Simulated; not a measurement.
**Two runs on AlNi**

System: AlNi (Amm2, 2 atoms in the cell).
Method of run A: DFT PBEsol, scalar-relativistic, plane waves, PAW, no spin polarisation.

The structure derives from an entry of the Crystallography Open Database. Text and figures count atoms from 1; the logs count them from 0 in places.

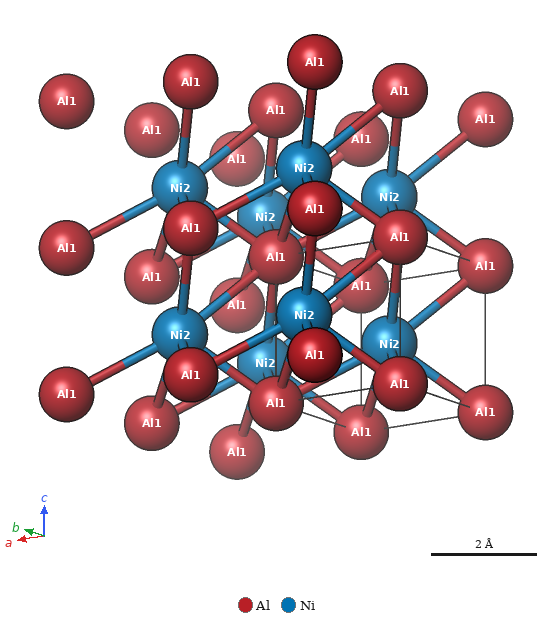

Figure 1. The structure (ball-and-stick view of the cell of the calculation, repeated 2 × 2 × 2, seen at an oblique angle; atoms are numbered from 1 in the order of the input). An atom can appear more than once, as a periodic image.

**The input, run A**
```yaml
crystal:
  lattice:
    - [2.881, 0.0, 0.0]
    - [0.0, 2.881, 0.0]
    - [0.0, 0.0, 2.881]
  atoms:
    - { symbol: Al, position: [0.0, 0.0, 0.0] }
    - { symbol: Ni, position: [0.4305796598, 0.5, 0.4305796598] }
basis:
  ecutwfc: 420
kpoints:
  mp_grid: { grid: [16, 16, 16] }
hamiltonian:
  xc: pbesol
scf:
  occupations: { method: gaussian, width: 0.15 }
output:
  forces: true
  stress: true
  eigenvalues: true
```

Launched with:
```bash
dft run input.yaml --threads 1 --pin off --max-ram 2560MiB --backend cpu --events-out ev --progress --plain --runs-dir out
```

Hardware: 1 thread of Arm Neoverse V2, 24 GiB of memory available, shared host.

**Output, shortened to warnings, some set-up lines, iterations and results (run A)**
```
Basis set: ecut = 420 eV, 461 PW (Γ), exchange–correlation on 40×40×40 points (8 copies of the dense FFT grid, shifted against one another)
Symmetry: 4 space group operations
k-points: 657 of 4096 (time reversal used)
Initial density: superposition of atomic densities (neutral atoms: chi_scale 0, normalization atom), corrected by the library's trained network
[...]
SCF iter   1: F=—  HF=-6330.623703 eV  |F-HF|=—  |Δ(HF+E_count)|=         —  Δρ=1.71e-2  dr2=3.99e-2  ethr=1.77e-3  ⟨swp⟩=4.5  Hψ=44297  notcnv=0
SCF iter   2: F=—  HF=-6330.618714 eV  |F-HF|=—  |Δ(HF+E_count)|=   4.99e-3  Δρ=5.57e-3  dr2=4.81e-3  ethr=1.90e-4  ⟨swp⟩=1.6  Hψ=15666  notcnv=0  defer=20
SCF iter   3: F=—  HF=-6330.618173 eV  |F-HF|=—  |Δ(HF+E_count)|=   5.41e-4  Δρ=8.80e-4  dr2=1.25e-4  ethr=2.29e-5  ⟨swp⟩=1.0  Hψ=9691  notcnv=0  defer=24
SCF iter   4: F=—  HF=-6330.618158 eV  |F-HF|=—  |Δ(HF+E_count)|=   1.58e-5  Δρ=5.75e-5  dr2=2.90e-7  ethr=5.97e-7  ⟨swp⟩=1.3  Hψ=10493  notcnv=0  defer=25
SCF iter   5: F=—  HF=-6330.618134 eV  |F-HF|=—  |Δ(HF+E_count)|=   2.31e-5  Δρ=2.02e-5  dr2=7.38e-8  ethr=1.38e-9  ⟨swp⟩=2.0  Hψ=16061  notcnv=0  defer=25
SCF iter   6: F=-6330.618134 eV  HF=-6330.618134 eV  |F-HF|=4.64e-11  |Δ(HF+E_count)|=   4.29e-9  Δρ=1.65e-6  dr2=4.09e-10  ethr=3.51e-10  ⟨swp⟩=3.8  Hψ=36965  notcnv=0
SCF 1 converged in 6 iterations: F = -6330.618134 eV  dr2 = 4.09e-10
SCF converged after 6 iterations
Free energy (F): -6330.618134 eV
Harris-Foulkes:  -6330.618134 eV  (|F-HF|=4.64e-11)
Internal energy: -6330.609563 eV  (E = F + TS)
E sigma→0 (E₀):  -6330.613849 eV
Entropy (-TS):   -0.008571 eV (-4.286 meV/atom)
Fermi energy:    13.821873 eV
--- Per-component energies (eV) ---
  E_band       = -338.583085
  E_kinetic    = 312.248204
  E_local      = -4456.951990  (includes V_loc(G=0)·N_el)
  E_nonlocal   = 649.327268
  E_hartree    = 1915.672983
  E_xc         = -125.762291
  E_vxc        = -140.938082  (∫ρ·V_xc dr)
  E_paw        = -2053.231646  (= ΣΔE_a)
  E_vpaw       = -533.613818  (= ΣTr[D̂ρ^β])
  E_aug_tail   = 0.000467  (compensation charges beyond the density's cutoff)
  E_ewald      = -2572.128985
  E_core_change = 0.216428  (= ΣΔE_core)
  E_smearing   = -0.008571  (= −TS)
  E_closure    = -0.000000  (closes the sum)
  Σ components = -6330.618134   (vs F -6330.618134, Δ=0.00e0)
--- Forces (eV/Å), atoms counted from 1 ---
  atom   1  Al    -1.30592954     0.00000000    -1.30592954
  atom   2  Ni     1.30593253     0.00000000     1.30593253
  max |Σ_I F_I| component: 2.99e-6 eV/Å
--- Stress (GPa, compression-positive) ---
        1.278970       0.000000       5.540418
        0.000000       3.753358       0.000000
        5.540418       0.000000       1.278970
  P = ⅓ Tr σ = 2.1038 GPa (21.038 kbar)
```

Run B used a changed input.

**The two runs side by side**

| quantity | run A | run B |
| --- | --- | --- |
| outcome | converged | converged |
| free energy per atom (eV) | −3165.3091 | −3165.3743 |
| energy per atom, smearing taken to zero (eV) | −3165.3069 | −3165.3722 |
| gap on the mesh (eV) | 0.00 | 0.00 |
| pressure (GPa) | 2.10 | −0.66 |
| largest force (eV/Å) | 1.847 | 1.150 |
| SCF iterations | 6 | 6 |
| irreducible k-points | 657 | 405 |
| plane waves at Γ | 461 | 461 |
| wall time (shared host) | 16 s | 9.7 s |

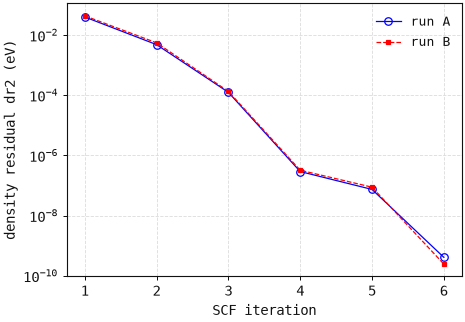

Figure 2. Convergence of the two runs: density residual dr2 against the SCF iteration. Run A takes 6 iterations in all, and run B takes 6.

Which change of the input explains these differences?

The change (lines with − go, lines with + come):
```diff
-    - { symbol: Ni, position: [0.4305796598, 0.5, 0.4305796598] }
+    - { symbol: Ni, position: [0.4305796598, 0.5, 0.5] }
```

With the same functional and potentials, run B lies 65.3 meV per atom lower. The pressure goes from 2.10 to −0.66 GPa. The largest force goes from 1.847 to 1.150 eV/Å. The number of SCF iterations is the same. The irreducible k-points go from 657 to 405. On the same kind of shared host run B took about 0.61 times as long.

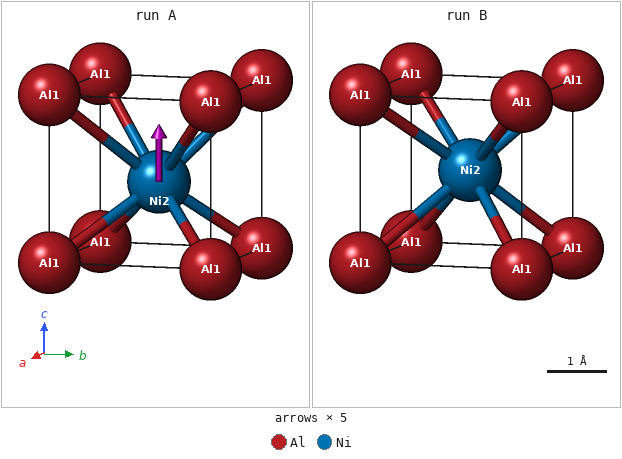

Figure 3. The two input geometries at one scale (ball-and-stick view of the cell of the calculation, seen slightly off an axis). The pink arrows on the first give the shifts of the atoms relative to the cell, magnified 5 times. The largest move is that of Ni2, 0.20 Å. Al stays in place. The cell doesn't change. Among the contacts that change: Al1–Ni2 2.511 → 2.385 Å.

**Output, shortened to warnings, some set-up lines, iterations and results (run B)**
```
Basis set: ecut = 420 eV, 461 PW (Γ), exchange–correlation on 40×40×40 points (8 copies of the dense FFT grid, shifted against one another)
Symmetry: 8 space group operations
k-points: 405 of 4096 (time reversal used)
Initial density: superposition of atomic densities (neutral atoms: chi_scale 0, normalization atom), corrected by the library's trained network
[...]
SCF iter   1: F=—  HF=-6330.754667 eV  |F-HF|=—  |Δ(HF+E_count)|=         —  Δρ=1.78e-2  dr2=4.36e-2  ethr=1.77e-3  ⟨swp⟩=4.4  Hψ=27284  notcnv=0
SCF iter   2: F=—  HF=-6330.749314 eV  |F-HF|=—  |Δ(HF+E_count)|=   5.35e-3  Δρ=5.93e-3  dr2=5.51e-3  ethr=2.07e-4  ⟨swp⟩=1.6  Hψ=9712  notcnv=0  defer=15
SCF iter   3: F=—  HF=-6330.748701 eV  |F-HF|=—  |Δ(HF+E_count)|=   6.12e-4  Δρ=8.95e-4  dr2=1.34e-4  ethr=2.62e-5  ⟨swp⟩=1.0  Hψ=5982  notcnv=0  defer=18
SCF iter   4: F=—  HF=-6330.748684 eV  |F-HF|=—  |Δ(HF+E_count)|=   1.78e-5  Δρ=5.91e-5  dr2=3.21e-7  ethr=6.40e-7  ⟨swp⟩=1.4  Hψ=6669  notcnv=0  defer=19
SCF iter   5: F=—  HF=-6330.748664 eV  |F-HF|=—  |Δ(HF+E_count)|=   1.95e-5  Δρ=2.34e-5  dr2=8.76e-8  ethr=1.53e-9  ⟨swp⟩=2.0  Hψ=9818  notcnv=0  defer=19
SCF iter   6: F=-6330.748664 eV  HF=-6330.748664 eV  |F-HF|=1.82e-11  |Δ(HF+E_count)|=   3.53e-9  Δρ=1.27e-6  dr2=2.44e-10  ethr=4.17e-10  ⟨swp⟩=3.8  Hψ=22784  notcnv=0
SCF 1 converged in 6 iterations: F = -6330.748664 eV  dr2 = 2.44e-10
SCF converged after 6 iterations
Free energy (F): -6330.748664 eV
Harris-Foulkes:  -6330.748664 eV  (|F-HF|=1.82e-11)
Internal energy: -6330.739963 eV  (E = F + TS)
E sigma→0 (E₀):  -6330.744314 eV
Entropy (-TS):   -0.008701 eV (-4.351 meV/atom)
Fermi energy:    13.838144 eV
--- Per-component energies (eV) ---
  E_band       = -338.008713
  E_kinetic    = 311.806975
  E_local      = -4451.603425  (includes V_loc(G=0)·N_el)
  E_nonlocal   = 649.025205
  E_hartree    = 1913.439584
  E_xc         = -125.659309
  E_vxc        = -140.812815  (∫ρ·V_xc dr)
  E_paw        = -2053.036873  (= ΣΔE_a)
  E_vpaw       = -533.304153  (= ΣTr[D̂ρ^β])
  E_aug_tail   = 0.000465  (compensation charges beyond the density's cutoff)
  E_ewald      = -2574.929012
  E_core_change = 0.216428  (= ΣΔE_core)
  E_smearing   = -0.008701  (= −TS)
  E_closure    = 0.000000  (closes the sum)
  Σ components = -6330.748664   (vs F -6330.748664, Δ=0.00e0)
--- Forces (eV/Å), atoms counted from 1 ---
  atom   1  Al    -1.15003006    -0.00000000     0.00000000
  atom   2  Ni     1.15003080     0.00000000     0.00000000
  max |Σ_I F_I| component: 7.48e-7 eV/Å
--- Stress (GPa, compression-positive) ---
       -1.922993      -0.000000       0.000000
       -0.000000      -0.024894       0.000000
        0.000000       0.000000      -0.024894
  P = ⅓ Tr σ = -0.6576 GPa (-6.576 kbar)
```

For both runs: The run has no spin polarisation, so a magnetic state may lie lower.
